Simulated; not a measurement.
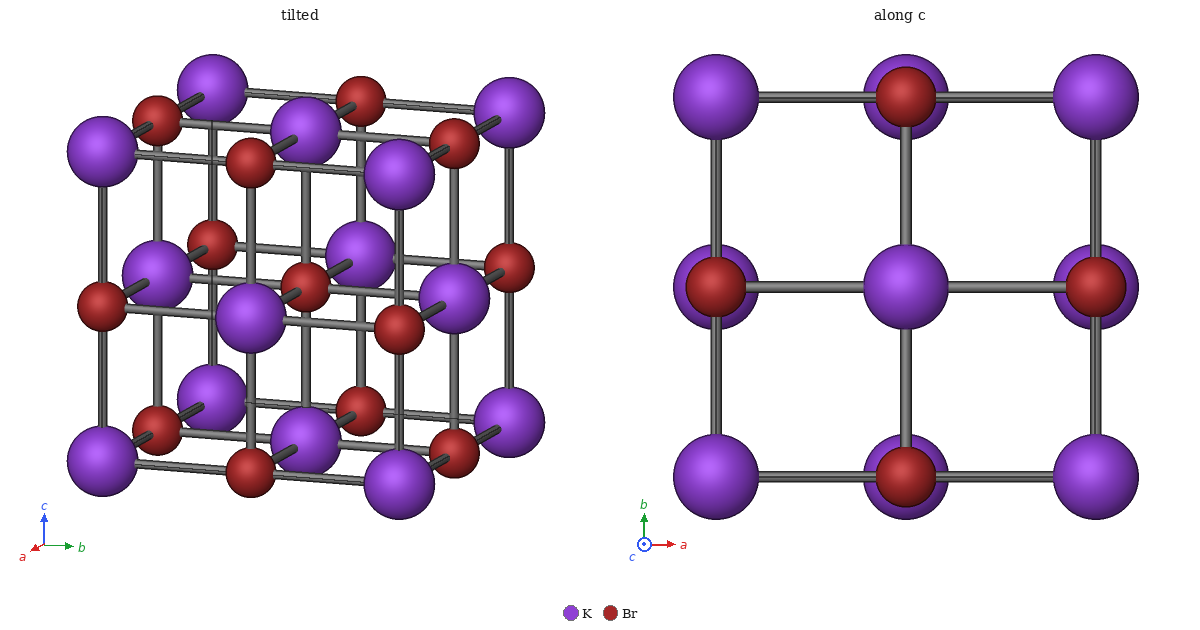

View slightly off an axis and along the c axis, drawn as a ball-and-stick model. The conventional unit cell is outlined; an atom on or near a face, edge or corner is repeated at each equivalent position.

Cell: a = 6.589 Å, b = 6.589 Å, c = 6.589 Å, α = 90.00°, β = 90.00°, γ = 90.00°.

**Find the formula by counting the atoms in the cell.**

KBr. The cell holds 4 K, 4 Br, counting shared atoms by their share.

**Which prototype does it follow?**

Rock salt (NaCl type).

**Which atoms are bonded to Br?**

Six K in an octahedral arrangement at about 3.3 Å.

**In how many dimensions do the bonds extend?**

The bonds build a three-dimensional framework.

The structure comes from a structure listed in the Materials Project. Earlier steps of the study may have refined or changed the cell and positions. It was run through an electronic-structure code as a DFT input.

Time and hardware: the run behind this (2 atoms in its input) needed 6 s of wall time on one thread of Arm Neoverse V2. The host was shared, and the program was a development build.
